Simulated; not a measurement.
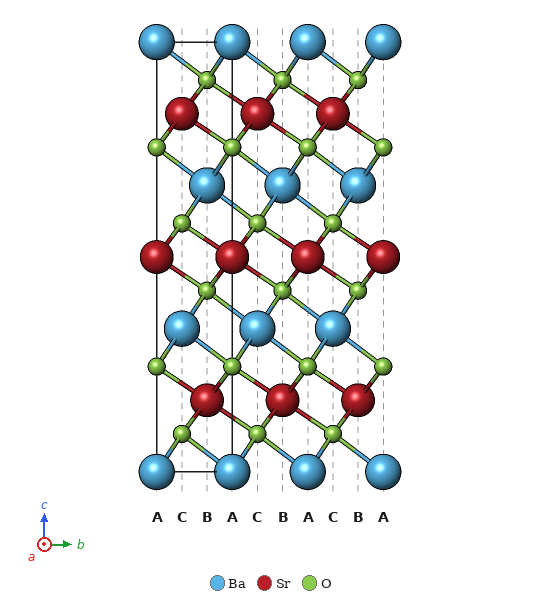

The picture looks along a close-packed row of the hexagonal mesh; c points upwards. The dashed lines mark the three columns A (0, 0), B (1/3, 2/3) and C (2/3, 1/3). The sequence starts with the first layer at or above the cell's origin.

System BaSrO2; source of the atomic positions: coordinates from a relaxation with DFT PBEsol, scalar-relativistic, plane waves, PAW.

Q: Give the sequence of layers in one repeat, with element and column.

A: Ba(A) – O(C) – Sr(B) – O(A) – Ba(C) – O(B) – Sr(A) – O(C) – Ba(B) – O(A) – Sr(C) – O(B) (twelve layers in 18.46 Å).

Q: How are the O layers alone stacked?

A: O layers alone: CABCAB, the cubic close-packed type.

Q: Which positions between or in the O layers do the other atoms fill?

A: Sr: three octahedral sites; Ba: three octahedral sites, counted in one hexagonal cell.

Heights of the layers:

```json
{"layer": "1", "atoms (column)": "Ba(A)", "height (Å)": "0.00", "to next (Å)": "1.63"}
{"layer": "2", "atoms (column)": "O(C)", "height (Å)": "1.63", "to next (Å)": "1.45"}
{"layer": "3", "atoms (column)": "Sr(B)", "height (Å)": "3.08", "to next (Å)": "1.45"}
{"layer": "4", "atoms (column)": "O(A)", "height (Å)": "4.52", "to next (Å)": "1.63"}
{"layer": "5", "atoms (column)": "Ba(C)", "height (Å)": "6.15", "to next (Å)": "1.63"}
{"layer": "6", "atoms (column)": "O(B)", "height (Å)": "7.78", "to next (Å)": "1.45"}
{"layer": "7", "atoms (column)": "Sr(A)", "height (Å)": "9.23", "to next (Å)": "1.45"}
{"layer": "8", "atoms (column)": "O(C)", "height (Å)": "10.68", "to next (Å)": "1.63"}
{"layer": "9", "atoms (column)": "Ba(B)", "height (Å)": "12.31", "to next (Å)": "1.63"}
{"layer": "10", "atoms (column)": "O(A)", "height (Å)": "13.94", "to next (Å)": "1.45"}
{"layer": "11", "atoms (column)": "Sr(C)", "height (Å)": "15.38", "to next (Å)": "1.45"}
{"layer": "12", "atoms (column)": "O(B)", "height (Å)": "16.83", "to next (Å)": "1.63"}
```

Time and hardware: a run of the PBEsol cell relaxation behind this (4 atoms in its input) took 14 s on 2 threads of Arm Neoverse V2, with a peak memory of 0.38 GiB. The command was `dft run input.yaml --threads 2 --pin off --max-ram 5120MiB --backend cpu --events-out ev --progress --plain --runs-dir out`. The host was shared, so the time is rough. The program was a development build.
